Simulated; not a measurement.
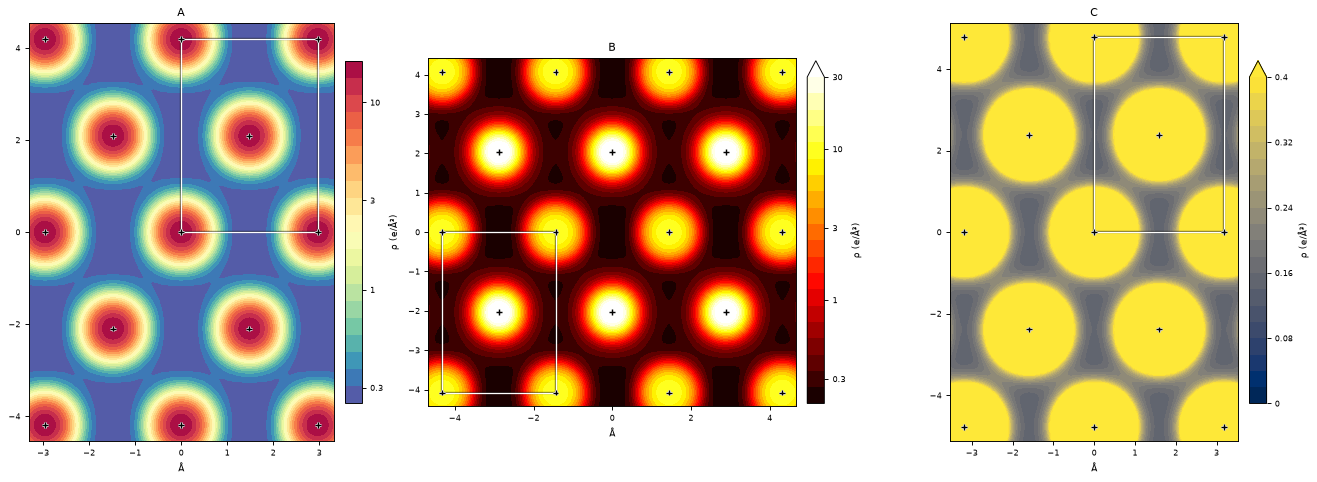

The valence electron density of 3 systems, each on a plane through atoms (crosses mark nuclei in the plane).

Computed with DFT PBEsol, scalar-relativistic, plane waves, PAW.

System 1: TiNi, the (11̄0) plane of the conventional cell. Space group Pm-3m; changed on purpose from its base cell (equal strain along all axes, cell held, atoms relaxed: -3.0 %); computed pressure about 19 GPa in this cell; computed without spin polarisation.

```yaml
crystal:
  lattice:
    - [2.88174, 0.00000, 0.00000]
    - [0.00000, 2.88174, 0.00000]
    - [0.00000, 0.00000, 2.88174]
  atoms:
    - { symbol: Ti, position: [0.50000, 0.50000, 0.50000] }
    - { symbol: Ni, position: [0.00000, 0.00000, 0.00000] }
```

System 2: V, the (011) plane of the conventional cell. Space group Im-3m; computed without spin polarisation.

```
CELL_PARAMETERS angstrom
2.96394 0.00000 0.00000
0.00000 2.96394 0.00000
0.00000 0.00000 2.96394
ATOMIC_POSITIONS crystal
V 0.00000 0.00000 0.00000
V 0.50000 0.50000 0.50000
```

System 3: CdAg, the (11̄0) plane of the conventional cell. Space group P4/mmm; changed on purpose from its base cell (biaxial strain in the a-b plane, c and atoms relaxed: +2.0 %); computed without spin polarisation.

Match each panel to its system.

Answer. Panel A is system 2, V: the plane holds V. V–V (2.57 Å): ρ is about 0.31 e/Å³ halfway. Panel B is system 1, TiNi: the plane holds Ti and Ni. Ti–Ni (2.50 Å): ρ is about 0.33 e/Å³ halfway. Panel C is system 3, CdAg: the plane holds Cd and Ag. Cd–Ag (2.87 Å): ρ at the midpoint is about 0.22 e/Å³.

Time and hardware: 3 timed runs behind this took 4 to 79 s of wall time each, on one thread of Intel Xeon 6975P-C (Granite Rapids) or Intel Xeon Platinum 8259CL (Skylake/Cascade Lake). For example: PBEsol single point, 4 s; PBEsol cell relaxation, 79 s. Launch command: `dft run input.yaml --threads 1 --pin off --max-ram 2560MiB --backend cpu --events-out ev --progress --plain --runs-dir out`. The times give a sense of scale, and aren't a controlled comparison. The hosts were shared with other jobs. The program was a development build.
